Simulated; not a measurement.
Phonon calculation, with input and output: TaRu

- system: TaRu (Pm-3m, 2 atoms in the cell)
- method: DFT PBEsol, scalar-relativistic, plane waves, PAW, no spin polarisation

The structure derives from an entry of the Crystallography Open Database. It belongs to a series of runs on one base structure; here: response run with fd0.03. Figures and captions count atoms from 1; the log counts them from 0 in places.

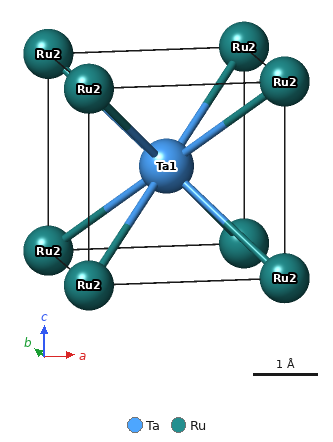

Figure 1. The structure (ball-and-stick view of the cell of the calculation, seen slightly off an axis; atoms are numbered from 1 in the order of the input). Near neighbours in the crystal (not all of them lie inside the picture): Ta has 8 Ru at 2.72 Å; Ru has 8 Ta at 2.72 Å.

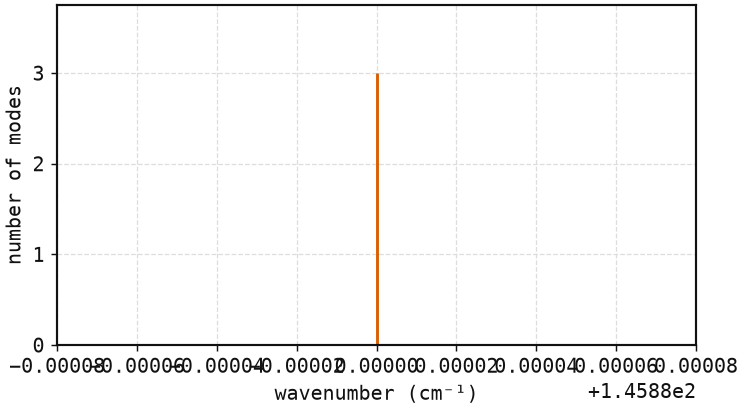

Figure 2. Optical phonons at the zone centre (no LO–TO term); neighbouring modes closer than 3 cm⁻¹ are counted in one stick. 3 modes from 146 to 146 cm⁻¹, none imaginary.

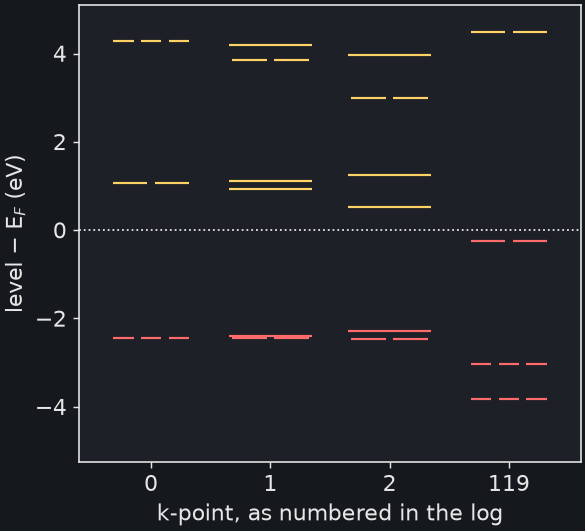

Figure 3. Kohn–Sham levels near the Fermi level (dotted) at the few k-points that the log prints; levels within 0.02 eV of each other stand side by side. The system is metallic on the full mesh.

These pictures come from the run below.

## The input
```yaml
crystal:
  lattice:
    - [3.142032921, 0.0, 0.0]
    - [0.0, 3.142032921, 0.0]
    - [0.0, 0.0, 3.142032921]
  atoms:
    - { symbol: Ta, position: [0.5, 0.5, 0.5] }
    - { symbol: Ru, position: [0.0, 0.0, 0.0] }
basis:
  ecutwfc: 420
kpoints:
  mp_grid: { grid: [14, 14, 14] }
hamiltonian:
  xc: pbesol
scf:
  occupations: { method: fermi_dirac, width: 0.15 }
output:
  eigenvalues: true
phonons:
  method: fd
  amplitude: 0.03
  supercell: [1, 1, 1]
  dielectric: false
```

Run as:
```bash
dft run input.yaml --threads 1 --pin off --max-ram 3072MiB --backend cpu --events-out ev --progress --plain --runs-dir out
```

## Output
```
band count auto-derived: 21 (N_el = 29.0; filled up to band 15; 19 by the electrons, moments and atoms)
Engine: dft, x86_64-unknown-linux-gnu
Pseudopotentials: kind: paw
Pseudopotential: Ta, paw, valence charge 13, recommended cutoff 420 eV (normal), Ta.paw
Pseudopotential: Ru, paw, valence charge 16, recommended cutoff 420 eV (normal), Ru.paw
Functional definition: PBEsol
  exchange = pbesol_x
  correlation = pbesol_c
Crystal: 2 atoms, lattice volume = 31.019 Å³
Basis set: ecut = 420 eV, 619 PW (Γ), exchange–correlation on 48×48×48 points (8 copies of the dense FFT grid, shifted against one another)
Bands: 21, of which v1, the nominal top of the filled ones, is band 15 counted from 1 (14 counted from 0)
Symmetry: 48 space group operations
k-points: 120 of 2744
Non-local potential: Ta, projectors of the file, l = 0: 3, l = 1: 2, l = 2: 2, l = 3: 1
Non-local potential: Ru, projectors of the file, l = 0: 3, l = 1: 2, l = 2: 2, l = 3: 1
PAW form: soft (Blöchl's): semilocal exchange-correlation on the pseudo side does not see the compensation charge
PAW frozen core: Ta, regenerated for the run's functional, and the local potential with it (the file was generated under x = pbe(κ = 0.804, μ = 0.2195149727645171), c = pbe(β = 0.06672455060314922))
PAW frozen core: Ru, regenerated for the run's functional, and the local potential with it (the file was generated under x = pbe(κ = 0.804, μ = 0.2195149727645171), c = pbe(β = 0.06672455060314922))
PAW one-centre angular grid: Ta, 590 points (default); XC on 64 Gauss nodes
PAW one-centre angular grid: Ru, 590 points (default); XC on 64 Gauss nodes
Initial density: superposition of atomic densities (neutral atoms: chi_scale 0, normalization atom), corrected by the library's trained network
Initial wavefunctions: pseudopotential atomic-orbital guess
Functional: x = pbesol(κ = 0.804, μ = 0.12345679012345678), c = pbesol(β = 0.046)
SCF iter   1: F=—  HF=-15623.627554 eV  |F-HF|=—  |Δ(HF+E_count)|=         —  Δρ=1.35e-2  dr2=8.45e-2  ethr=1.77e-3  ⟨swp⟩=5.0  Hψ=11656  notcnv=0  defer=1
preconditioner: auto → none  [metal: Δε(μ)=0.007 eV  Ē_g=7.670 eV  σ=0.150 eV  W_gap=0.01  n_scr=6 (ndim 8)  ℏωp=24.0 eV  f_vac=0.000  D(μ)=2.52/eV (n_scr^D=26)  sad-step TF]
SCF iter   2: F=—  HF=-15623.621997 eV  |F-HF|=—  |Δ(HF+E_count)|=   5.56e-3  Δρ=8.55e-3  dr2=3.88e-2  ethr=2.91e-4  ⟨swp⟩=1.0  Hψ=3480  notcnv=0  defer=1
SCF iter   3: F=—  HF=-15623.617894 eV  |F-HF|=—  |Δ(HF+E_count)|=   4.10e-3  Δρ=1.78e-3  dr2=1.26e-3  ethr=1.34e-4  ⟨swp⟩=1.0  Hψ=2519  notcnv=0  defer=1
SCF iter   4: F=—  HF=-15623.617679 eV  |F-HF|=—  |Δ(HF+E_count)|=   2.14e-4  Δρ=2.60e-4  dr2=8.54e-6  ethr=4.34e-6  ⟨swp⟩=2.0  Hψ=2713  notcnv=0  defer=1
SCF iter   5: F=—  HF=-15623.617675 eV  |F-HF|=—  |Δ(HF+E_count)|=   4.25e-6  Δρ=3.45e-5  dr2=5.98e-7  ethr=2.95e-8  ⟨swp⟩=2.1  Hψ=4230  notcnv=0  defer=1
SCF iter   6: F=—  HF=-15623.617674 eV  |F-HF|=—  |Δ(HF+E_count)|=   1.37e-6  Δρ=3.96e-6  dr2=1.81e-9  ethr=2.06e-9  ⟨swp⟩=1.9  Hψ=2744  notcnv=0  defer=1
SCF iter   7: F=-15623.617674 eV  HF=-15623.617674 eV  |F-HF|=1.42e-10  |Δ(HF+E_count)|=  2.27e-10  Δρ=5.39e-7  dr2=1.61e-10  ethr=3.45e-12  ⟨swp⟩=4.3  Hψ=8768  notcnv=0
the search or the solves at the SCF's close seem to have found levels that the self-consistency loop had missed (the run counts 1). By its estimate they hold under 1e-12 electrons; where the run keeps them, the occupations were computed again with them
SCF 1 converged in 7 iterations: F = -15623.617674 eV  dr2 = 1.61e-10
  greatest PAW one-centre occupation: 1.000 electrons in one spin orbital (limit 2), on the Ta atom at site 0 (counted from 0), in its partial waves of l = 0
Symmetry: 8 space group operations
k-points: 288 of 2744 (time reversal used)
Initial density: handed on by an earlier stage of this run
Initial wavefunctions: those handed on with the density
iter 1 solved again at ethr=1.37e-5 eV; its pass at ethr=3.10e-3 eV (dr2=3.96e-3 eV) is discarded
SCF iter   1: F=—  HF=-15623.616563 eV  |F-HF|=—  |Δ(HF+E_count)|=         —  Δρ=5.41e-3  dr2=3.79e-3  ethr=1.37e-5  ⟨swp⟩=1.1  Hψ=34890  notcnv=0  defer=1
preconditioner: auto → none  [metal: Δε(μ)=0.003 eV  Ē_g=7.688 eV  σ=0.150 eV  W_gap=0.00  n_scr=6 (ndim 8)  ℏωp=24.0 eV  f_vac=0.000  D(μ)=2.52/eV (n_scr^D=26)]
SCF iter   2: F=—  HF=-15623.615480 eV  |F-HF|=—  |Δ(HF+E_count)|=   1.08e-3  Δρ=2.50e-3  dr2=5.17e-4  ethr=1.31e-5  ⟨swp⟩=2.3  Hψ=8306  notcnv=0  defer=1
SCF iter   3: F=—  HF=-15623.615404 eV  |F-HF|=—  |Δ(HF+E_count)|=   7.59e-5  Δρ=5.83e-4  dr2=3.28e-5  ethr=1.78e-6  ⟨swp⟩=1.7  Hψ=7067  notcnv=0  defer=1
SCF iter   4: F=—  HF=-15623.615396 eV  |F-HF|=—  |Δ(HF+E_count)|=   8.30e-6  Δρ=1.19e-4  dr2=2.61e-6  ethr=1.13e-7  ⟨swp⟩=2.1  Hψ=8349  notcnv=0  defer=1
SCF iter   5: F=—  HF=-15623.615395 eV  |F-HF|=—  |Δ(HF+E_count)|=   1.62e-6  Δρ=2.43e-5  dr2=3.92e-8  ethr=8.98e-9  ⟨swp⟩=2.0  Hψ=9916  notcnv=0  defer=1
SCF iter   6: F=—  HF=-15623.615395 eV  |F-HF|=—  |Δ(HF+E_count)|=   2.98e-9  Δρ=1.06e-6  dr2=1.81e-10  ethr=1.35e-10  ⟨swp⟩=1.7  Hψ=7533  notcnv=0  defer=1
SCF iter   7: F=-15623.615395 eV  HF=-15623.615395 eV  |F-HF|=1.27e-11  |Δ(HF+E_count)|=  2.91e-11  Δρ=2.78e-7  dr2=9.25e-12  ethr=1.00e-12  ⟨swp⟩=4.2  Hψ=20629  notcnv=0
SCF 2 converged in 7 iterations: F = -15623.615395 eV  dr2 = 9.25e-12
iter 1 solved again at ethr=1.02e-5 eV; its pass at ethr=3.10e-3 eV (dr2=2.95e-3 eV) is discarded
SCF iter   1: F=—  HF=-15623.616330 eV  |F-HF|=—  |Δ(HF+E_count)|=         —  Δρ=2.96e-3  dr2=3.03e-3  ethr=1.02e-5  ⟨swp⟩=1.2  Hψ=32417  notcnv=0  defer=1
preconditioner: auto → none  [metal: Δε(μ)=0.004 eV  Ē_g=7.688 eV  σ=0.150 eV  W_gap=0.01  n_scr=6 (ndim 8)  ℏωp=24.0 eV  f_vac=0.000  D(μ)=2.52/eV (n_scr^D=26)]
SCF iter   2: F=—  HF=-15623.615419 eV  |F-HF|=—  |Δ(HF+E_count)|=   9.11e-4  Δρ=1.13e-3  dr2=1.54e-4  ethr=1.02e-5  ⟨swp⟩=2.0  Hψ=7995  notcnv=0  defer=1
SCF iter   3: F=—  HF=-15623.615397 eV  |F-HF|=—  |Δ(HF+E_count)|=   2.17e-5  Δρ=5.63e-4  dr2=2.76e-5  ethr=5.31e-7  ⟨swp⟩=2.5  Hψ=9451  notcnv=0  defer=1
SCF iter   4: F=—  HF=-15623.615395 eV  |F-HF|=—  |Δ(HF+E_count)|=   2.21e-6  Δρ=1.59e-4  dr2=2.27e-6  ethr=9.52e-8  ⟨swp⟩=1.0  Hψ=6046  notcnv=0  defer=1
SCF iter   5: F=—  HF=-15623.615395 eV  |F-HF|=—  |Δ(HF+E_count)|=   2.64e-7  Δρ=1.97e-5  dr2=3.54e-8  ethr=7.81e-9  ⟨swp⟩=1.0  Hψ=6057  notcnv=0  defer=1
SCF iter   6: F=—  HF=-15623.615395 eV  |F-HF|=—  |Δ(HF+E_count)|=   3.78e-9  Δρ=1.75e-6  dr2=2.48e-10  ethr=1.22e-10  ⟨swp⟩=2.3  Hψ=9974  notcnv=0  defer=1
SCF iter   7: F=-15623.615395 eV  HF=-15623.615395 eV  |F-HF|=3.64e-12  |Δ(HF+E_count)|=  3.46e-11  Δρ=2.41e-7  dr2=1.14e-11  ethr=1.00e-12  ⟨swp⟩=4.1  Hψ=20477  notcnv=0
SCF 3 converged in 7 iterations: F = -15623.615395 eV  dr2 = 1.14e-11
SCF converged after 7 iterations
Free energy (F): -15623.617674 eV
Harris-Foulkes:  -15623.617674 eV  (|F-HF|=1.42e-10)
Internal energy: -15623.437330 eV  (E = F + TS)
E sigma→0 (E₀):  -15623.527502 eV
Entropy (-TS):   -0.180343 eV (-90.172 meV/atom)
Fermi energy:    21.963414 eV
--- Per-component energies (eV) ---
  E_band       = -162.307695
  E_kinetic    = 881.890149
  E_local      = -1897.219572  (includes V_loc(G=0)·N_el)
  E_nonlocal   = 362.389983
  E_hartree    = 635.999407
  E_xc         = -407.103926
  E_vxc        = -443.321525  (∫ρ·V_xc dr)
  E_paw        = -11672.266397  (= ΣΔE_a)
  E_vpaw       = -338.045702  (= ΣTr[D̂ρ^β])
  E_aug_tail   = -0.000063  (compensation charges beyond the density's cutoff)
  E_ewald      = -3527.593853
  E_core_change = 0.466942  (= ΣΔE_core)
  E_smearing   = -0.180343  (= −TS)
  E_closure    = 0.000000  (closes the sum)
  Σ components = -15623.617674   (vs F -15623.617674, Δ=0.00e0)
--- Forces (eV/Å), atoms counted from 1 ---
  atom   1  Ta     0.00000000    -0.00000000     0.00000000
  atom   2  Ru    -0.00000000     0.00000000     0.00000000
  max |Σ_I F_I| component: 5.65e-30 eV/Å
--- Band table (eV; the first three rows and the last of 120) ---
  k-point 0: bands = ["-51.1589", "-46.5035", "-21.1655", "-21.1655", "-21.1655", "-12.8603", "-12.8603", "-12.8603", "12.9607", "15.8272", "15.8272", "19.5295", "19.5295", "19.5295", "23.0290", "23.0290", "26.2440", "26.2440", "26.2440", "30.1804", "30.1804"]
  k-point 1: bands = ["-51.1584", "-46.5030", "-21.1708", "-21.1645", "-21.1645", "-12.8796", "-12.8604", "-12.8604", "13.0788", "15.8858", "15.9195", "19.5188", "19.5188", "19.5685", "22.8880", "23.0788", "25.8212", "25.8212", "26.1592", "29.8087", "30.7245"]
  k-point 2: bands = ["-51.1568", "-46.5016", "-21.1856", "-21.1615", "-21.1615", "-12.9332", "-12.8608", "-12.8608", "13.4240", "16.0602", "16.1805", "19.4933", "19.4933", "19.6823", "22.4906", "23.2141", "24.9466", "24.9466", "25.9196", "28.9060", "31.9599"]
  k-point 119: bands = ["-51.1314", "-46.4625", "-21.2533", "-21.2533", "-21.2533", "-13.1697", "-13.1697", "-13.1697", "18.1321", "18.1321", "18.1321", "18.9241", "18.9241", "18.9241", "21.7149", "21.7149", "26.4543", "26.4543", "29.1920", "29.9962", "31.6844"]
--- Phonons: 2 displaced members + reference (amplitude 0.03 Å, Σ member SCF iterations 14) ---
  symmetry images taken by strict's conditions (phonons.symmetry_images: auto; settled by no image being taken that strict refuses)
  ASR residual: 1.200e-4 → 0.000e0 eV/Å²; symmetrization residual: 1.621e-6 eV/Å²
  largest component of a force at the reference: 6.3e-30 eV/Å
  ASR residual per site (eV/Å²): 1.20e-4 9.17e-5
  Γ frequencies (cm⁻¹): 0.00 0.00 0.00 145.88 145.88 145.88
  density of states and harmonic sums: on the 20×20×20 q-mesh, interpolated from the force constants of a 1×1×1 supercell (no non-analytic term)
  largest difference from the sums on the solved wave vectors: F 6.16e-1 eV, S 8.75e-4 and C_V 2.58e-4 eV/K
  zero-point energy: 0.037267 eV/cell   skipped modes (ω ≤ 0): 3   left out of the sums: 6.25e-5 of the cell's modes: C_V's classical limit lies that fraction below 3 k_B per atom; for a crystal, a wire or a layer, F and S can be off by more, and a phonons.interpolated_qmesh denser along its periods is the remedy for the sampling
```

## Results in brief

```csv
quantity,value
outcome,converged
space group (tolerance 0.01 Å),Pm-3m (221)
electrons treated,29
free energy,−15623.6177 eV
Fermi energy,21.963 eV
gap on the k-point mesh,none (metallic)
largest force (length of the vector),under 0.001 eV/Å
hardware,"1 thread of Intel Xeon (Granite Rapids), 192 GiB of memory available, shared host"
wall time,16 s
peak memory,0.54 GiB
```

## Notes

Results are sensitive to the k-point mesh. Spin–orbit coupling is left out, which matters for Ta.
